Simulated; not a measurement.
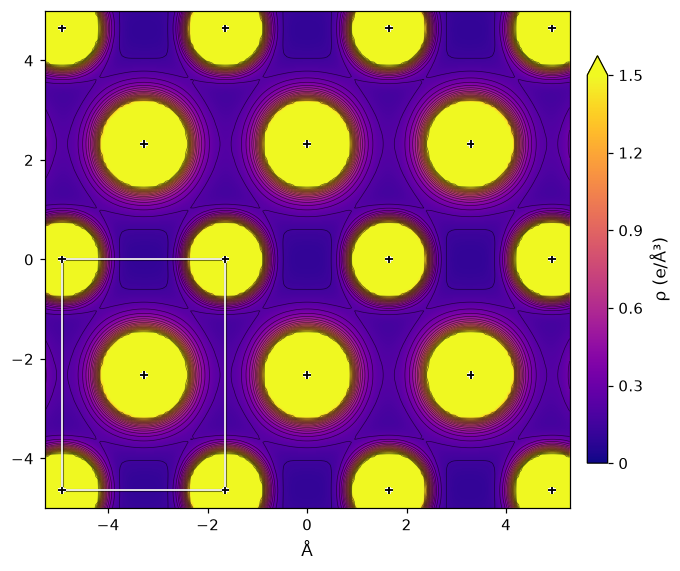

The valence electron density on a plane through atoms (crosses mark nuclei in the plane).

Method: DFT r2SCAN, scalar-relativistic, plane waves, PAW.

Candidates:
A. Ta, a = 3.37 Å, b = 3.37 Å, c = 3.37 Å, α = 90.00°, β = 90.00°, γ = 90.00°. Space group Im-3m; changed on purpose from its base cell (volume × 1.06); computed pressure about −11 GPa in this cell; computed without spin polarisation.
B. ScPt, a = 3.28 Å, b = 3.28 Å, c = 3.28 Å, α = 90.00°, β = 90.00°, γ = 90.00°. Space group Pm-3m; computed without spin polarisation.

> Which system is this?

Candidate B: ScPt on the (11̄0) plane of the conventional cell, which holds Sc and Pt. Sc–Pt (2.84 Å): the density is about 0.26 e/Å³ at the midpoint, with its minimum of 0.23 e/Å³ about 1.2 Å from Sc.

Wall-clock times: r2SCAN single point, 8.2 s; r2SCAN cell relaxation (2 atoms), 46 s. They ran on one thread (processor not recorded). The times give a sense of scale, and aren't a controlled comparison. The program was a development build.
